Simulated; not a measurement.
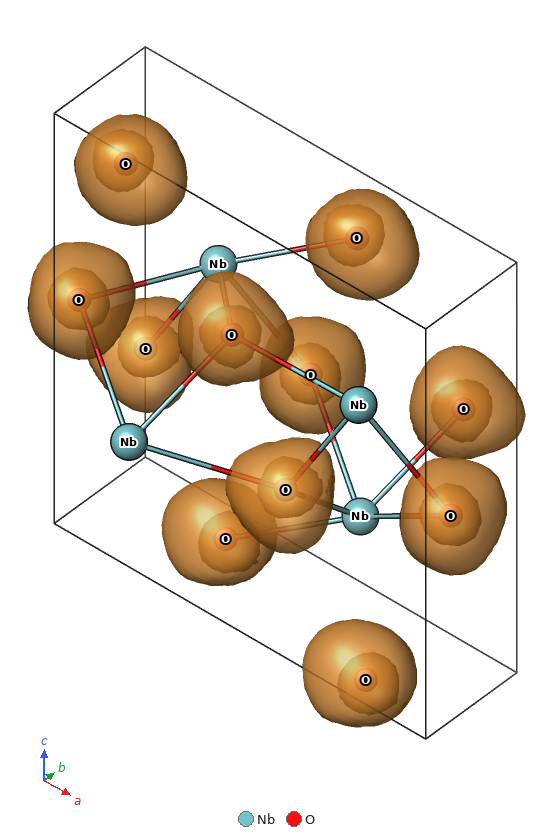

*Nb$_{2}$O$_{5}$. Isosurface of the ELF at 0.75 (orange), seen slightly off an axis. Core shells and regions of very low density are left out. Sticks mark near contacts.*

Space group C2; a cell that goes back to a database of computed crystals (as listed there, or changed since), not necessarily the ambient phase.

Method: Kohn-Sham DFT of a periodic cell, PBEsol, built-in PAW.

In a PAW calculation such maps are meaningful between the atoms, not at the nuclei.

Input file:

```
crystal:
  lattice:
    - [3.091102, -2.626306, 0.0]
    - [3.091102, 2.626306, 0.0]
    - [-2.800159, 0.0, 5.130743]
  atoms:
    - { symbol: Nb, position: [0.150302, 0.229092, 0.295059] }
    - { symbol: Nb, position: [0.770908, 0.849698, 0.704941] }
    - { symbol: O, position: [0.362684, 0.791066, 0.353734] }
    - { symbol: O, position: [0.762114, 0.88408, 0.036049] }
    - { symbol: O, position: [0.11592, 0.237886, 0.963951] }
    - { symbol: O, position: [0.208934, 0.637316, 0.646266] }
    - { symbol: O, position: [0.71714, 0.28286, 0.5] }
hamiltonian:
  xc: pbesol
  pseudopotentials: { kind: paw }
kpoints:
  mp_grid: { grid: [7, 7, 5] }
scf:
  occupations: { method: fermi_dirac, width: 0.05 }
output:
  forces: true
  stress: true
  eigenvalues: true
  write_density: true
  write_potential: true
  elf: true
  volumetric_format: npy
relax:
  f_tol: 0.01
  max_steps: 40
  cell: { stress_tol: 0.05 }
```

Command:

```sh
dft run input.yaml --threads 4 --pin off --max-ram 11264MiB --backend cpu --events-out ev --progress --plain --runs-dir out
```

Below, planes, directions and counts refer to the conventional cell (a = 5.96 Å, b = 5.09 Å, c = 5.74 Å, α = 90.00°, β = 117.73°, γ = 90.00°).

The fields are those of the run's last geometry, not of the input's.

Where are the electrons localised?

Answer. The surface consists of ten regions wrapped around O (the valence shell of each), counted in one cell of 14 atoms. Any copies at cell faces, edges or corners count once. Profiles from the grid: Nb–O (1.88 Å): the ELF peaks at about 0.80 in the valence shell of O, 0.6 Å from its nucleus, and drops to about 0.35 between the two atoms. Nb–O (1.92 Å): the ELF peaks at about 0.80 in the valence shell of O, 0.6 Å from its nucleus, and drops to about 0.30 between the two atoms.

Timing: the PBEsol cell relaxation behind this (7 atoms in its input) took 1.7 min on 4 threads of Arm Neoverse V1, with a peak memory of 0.49 GiB. The host was shared, and the program was a development build.
